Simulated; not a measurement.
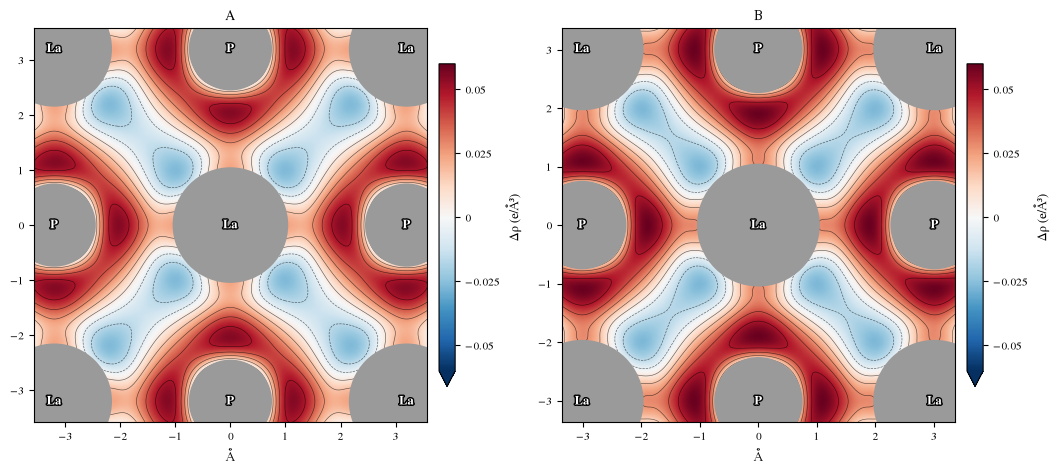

LaP: deformation density on the (001) plane of the conventional cell at two volumes, with the same fractional coordinates and one colour scale. Grey discs cover the cores.

Space group Fm-3m.

These are results of an electronic-structure code, DFT r2SCAN, scalar-relativistic, plane waves, PAW, not measurements.

> Which panel is the larger cell, by how much, and what changes?

A is the larger cell: A has 120 % of the volume of B.
From B to A, La–P goes from 3.01 to 3.20 Å, and Δρ at its midpoint from +0.04 to +0.03 e/Å³.
The pressure is 1.8 GPa in B and −8.8 GPa in A.
Bader charges in B: La +1.71 and P −1.71 e; in A: La +1.81 and P −1.81 e.
The rearranged charge is 0.29 e an atom in B and 0.31 e in A.

Of two timed runs behind this (inputs of 2 atoms), the shorter took 22 s of wall time and the longer 25 s, on one thread of Arm Neoverse N1. The hosts were shared, and the program was a development build.
